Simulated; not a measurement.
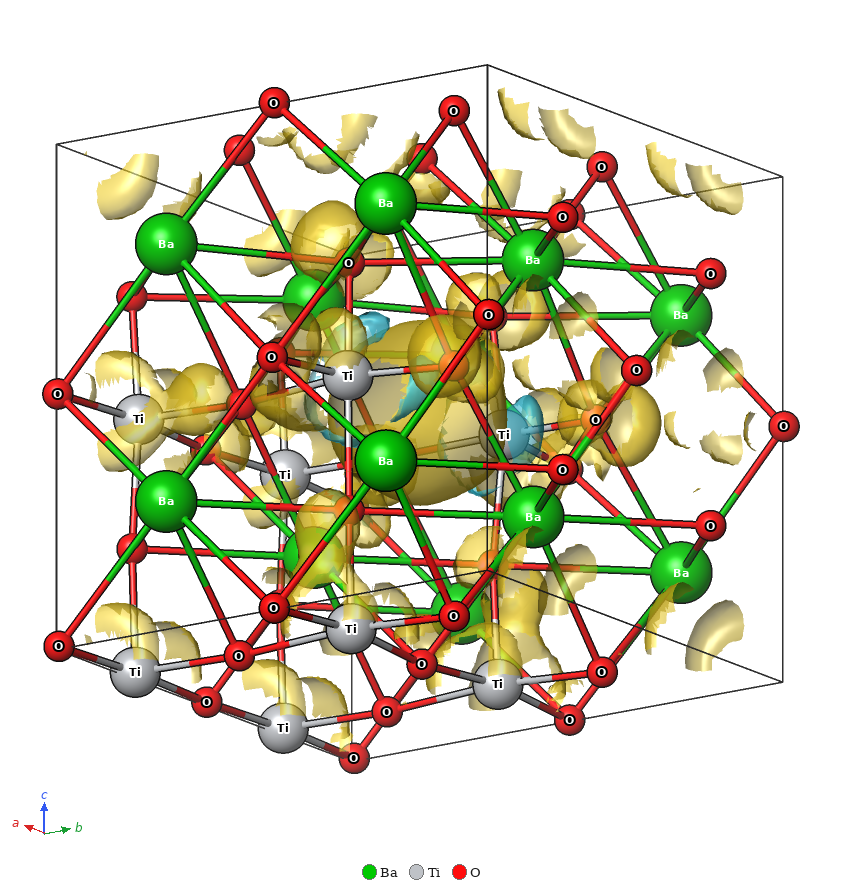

*An oxygen vacancy in BaTiO3 (40-site supercell, charge +2 at the neutral defect's positions). Change of density from the neutral defect, for each electron removed, positive where density is lost: yellow surfaces at +0.004 and cyan ones at −0.004 1/Å³, in the supercell (defect at the centre) seen at an oblique angle (the regions close to the nuclei are left out). Cores are masked to 1.0 Å (Ba), 1.0 Å (Ti) and 0.6 Å (O).*

Host space group Amm2; k mesh 2×2×2, Gaussian smearing of 0.05 eV; spin-polarised; the charge is compensated by a uniform background, with no correction for the cell's size. Periodic copies of the defect are only 8.0 Å apart, so its states may overlap. The defect started at one place with small seeded moments; other sites and spin states weren't tried.

These are results of DFT PBE, scalar-relativistic, plane waves, PAW, not measurements.

In a PAW calculation such maps are meaningful between the atoms, not at the nuclei.

**Where does the charge come from or go?**

The map is the change of the whole density, so it holds the host's screening as well as the carrier: about 15 % of it stands above the even share that like atoms far from the site hold, and about 45 % lies on the 14 atoms within 3.0 Å of the site, out of 39. Shares are sums over atomic cells sized by the Bader volumes. The moment goes from 1.4 to 0.0 μB; a value that isn't whole means levels partly filled under the smearing. The neutral cell has no gap at its Fermi level: its highest electrons sit in a partly filled band, so moments needn't be whole; PBE's narrow gaps, its spreading of carriers and the small cell can add to this.

Run times: 3 min (charged defect), 12 s (perfect supercell) and 3.5 min (neutral defect), on 4 threads of Arm Neoverse V1, on a shared host.
